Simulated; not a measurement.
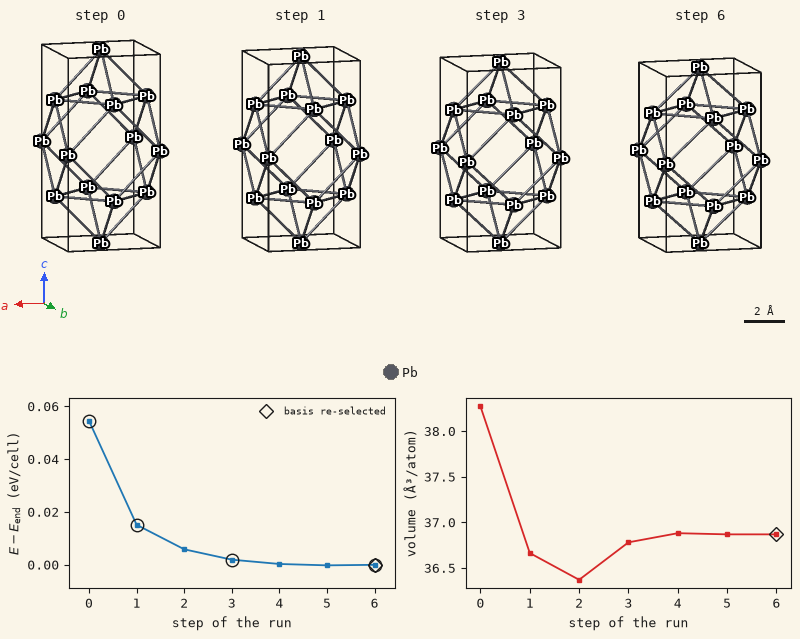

Frames of a relaxation of solid Pb (set up in I4/mmm) (coarse preliminary run), marked on the history of the run. A ball-and-stick model of the conventional cell (2 times the calculation's cell), seen from a free direction. Lengths and directions refer to the drawn axes.

Case: 2 of 2 Li taken out, relaxed.

These are results of DFT PBE, scalar-relativistic, plane waves, PAW, not measurements.

The input:
```yaml
crystal:
  lattice:
    - [-2.4126393848, 2.4126393848, 4.9312440577]
    - [2.4126393848, -2.4126393848, 4.9312440577]
    - [2.4126393848, 2.4126393848, -4.9312440577]
  atoms:
    - { symbol: Pb, position: [0.75, 0.25, 0.5] }
    - { symbol: Pb, position: [0.25, 0.75, 0.5] }
    - { symbol: Pb, position: [0.5, 0.5, 0.0] }
basis:
  ecutwfc: 420
kpoints:
  mp_grid: { grid: [6, 6, 6] }
hamiltonian:
  xc: pbe
scf:
  occupations: { method: gaussian, width: 0.1 }
output:
  forces: true
  stress: true
  eigenvalues: true
relax:
  adjacent_minimum: "off"
  f_tol: 0.0325
  max_steps: 70
  cell: { stress_tol: 0.24 }
```

Launched with:
```bash
dft run input.yaml --threads 2 --pin off --max-ram 5120MiB --backend cpu --events-out ev --progress --plain --runs-dir out
```

> Describe the path.

No atom moves by more than 0.005 Å relative to the cell. Cell: a = b 4.825 → 4.969 Å (+3.0 %), c 9.862 → 8.958 Å (−9.2 %). Volume −3.7 %. Among the contacts that change: Pb1–Pb3 3.450 → 3.345 Å, Pb1–Pb2 3.412 → 3.514 Å. The space group stays I4/mmm (No. 139). The energy falls by 54.5 meV per cell of the calculation in 5 accepted moves (6 points after the start). All forces vanish by symmetry, so only the cell relaxes. The pressure goes from −1.35 to −0.03 GPa. The SCF was repeated once at an unchanged geometry on a basis and grid sized afresh for the cell, which shifted the energy by 0.2 meV per cell of the calculation at most. Cost: 14 s on 2 threads of Arm Neoverse V2, with other jobs on the host, peak memory 0.44 GiB. Energy changes below include the shifts from bases selected anew. From step 0 to 1: volume −4.2 %, energy −39.4 meV per cell of the calculation. From step 1 to 3: volume +0.3 %, energy −13.2 meV per cell of the calculation. From step 3 to 6: volume +0.2 %, energy −1.9 meV per cell of the calculation.

```json
{"step": "0", "E − E(0), meV/atom": "0.00", "pressure, GPa": "-1.35", "volume, Å³/atom": "38.272", "note": ""}
{"step": "1", "E − E(0), meV/atom": "-13.12", "pressure, GPa": "-0.02", "volume, Å³/atom": "36.665", "note": ""}
{"step": "2", "E − E(0), meV/atom": "-16.21", "pressure, GPa": "0.32", "volume, Å³/atom": "36.371", "note": ""}
{"step": "3", "E − E(0), meV/atom": "-17.52", "pressure, GPa": "-0.01", "volume, Å³/atom": "36.782", "note": ""}
{"step": "4", "E − E(0), meV/atom": "-18.07", "pressure, GPa": "-0.05", "volume, Å³/atom": "36.882", "note": ""}
{"step": "5", "E − E(0), meV/atom": "-18.24", "pressure, GPa": "-0.02", "volume, Å³/atom": "36.870", "note": ""}
{"step": "6", "E − E(0), meV/atom": "-18.17", "pressure, GPa": "-0.03", "volume, Å³/atom": "36.870", "note": "same geometry, new basis"}
```
